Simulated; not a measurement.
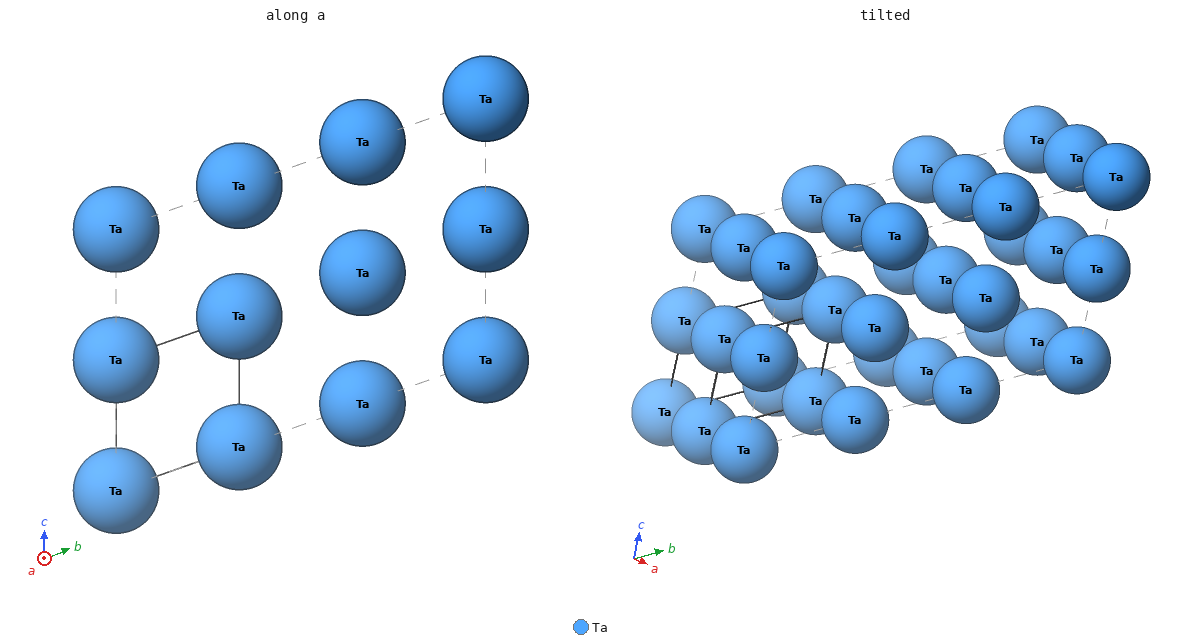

Drawn in the spheres-only manner and seen along the a axis and slightly off an axis. The structure is repeated 2×3×2 times; solid lines mark one simulation cell.

Full input:
```yaml
crystal:
  lattice:
    - [0.0, 2.1153594, 2.1153594]
    - [2.1153594, 0.0, 2.1153594]
    - [2.1153594, 2.1153594, 0.0]
  atoms:
    - { symbol: Ta, position: [0.0, 0.0, 0.0] }
basis:
  ecutwfc: 420
kpoints:
  mp_grid: { grid: [18, 18, 18] }
hamiltonian:
  xc: pbe
scf:
  occupations: { method: gaussian, width: 0.1 }
output:
  forces: true
  stress: true
  eigenvalues: true
  populations: true
```
Run as:
```sh
dft run input.yaml --threads 1 --pin off --max-ram 1331MiB --backend cpu --events-out ev --progress --plain --runs-dir out
```

The numbers come from DFT PBE, scalar-relativistic, plane waves, PAW, using cutoff 420 eV, 18×18×18 k-mesh, Gaussian smearing of 0.1 eV, no spin polarisation.

What is the electronic character?

A metal: bands cross the Fermi level.

What pressure does the calculation give for this cell?

The computed pressure is -1.0 GPa (stretched: it would shrink).

The cell started as a structure as deposited in the Crystallography Open Database. The cell was then strained or its atoms displaced on purpose. An electronic-structure calculation with the program was run on it.

Run time: the PBE single point behind this needed 3.7 s of wall time on one thread (processor not recorded). The program was a development build.
